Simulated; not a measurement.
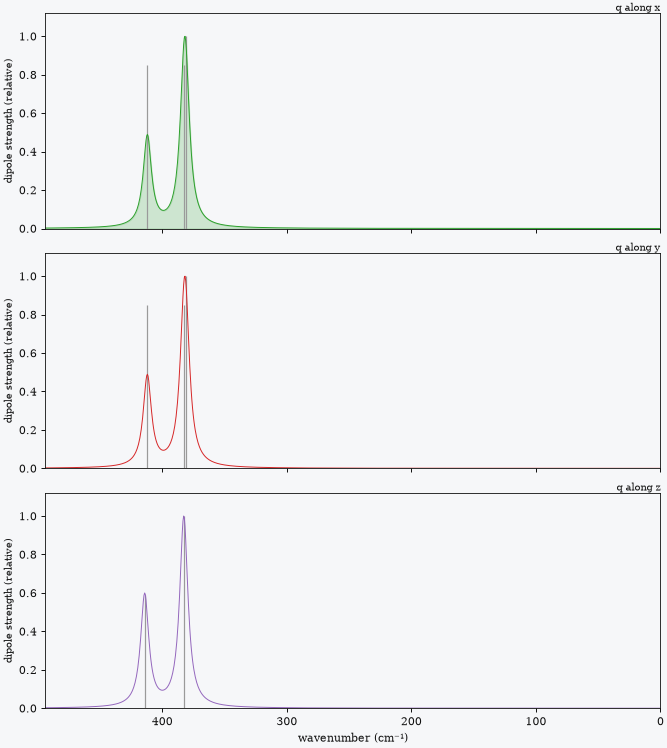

Figure. Polar optical modes, transverse and longitudinal, for each direction of approach to the zone centre for GaP, space group P6_3mc (No. 186). Lines are broadened by Lorentzians of 8 cm⁻¹ full width; each panel is scaled to its strongest line.

Along x the polar lines lie at 381.2, 382.7, 412.0 cm⁻¹; along y the polar lines lie at 381.2, 382.7, 412.0 cm⁻¹; along z the polar lines lie at 382.7, 414.1 cm⁻¹ (lines above 2 % of the strongest).

Calculation: optical phonons of an insulator on the approach to the zone centre along x, y and z with the field of polar modes, imaginary frequencies are negative; plane waves with PAW datasets. Level: PBE, no spin polarisation.

- wave cutoff: 420 eV
- k mesh: 12×12×6
- occupations: fixed
- pressure: 8 GPa

Structure:
```xyz
4
Lattice="3.7691 0.0000 0.0000 -1.8845 3.2641 0.0000 0.0000 0.0000 6.2228" Properties=species:S:1:pos:R:3 pbc="T T T"
Ga    1.8845    1.0880    3.1136
Ga    0.0000    2.1761    0.0022
P     1.8845    1.0880    5.4366
P     0.0000    2.1761    2.3251
```

Limits of the calculation: response not fully shown to be converged on the k mesh.

Cost: the PBE phonon run behind this needed 6.4 min (wall time) on one thread of Intel Xeon Platinum 8488C (Sapphire Rapids), with a peak memory of 2 GiB. Launch command: `dft run input.yaml --threads 1 --pin off --max-ram 3072MiB --backend cpu --events-out ev --progress --plain --runs-dir out`. The host was shared, so the time is rough. The program was a development build.
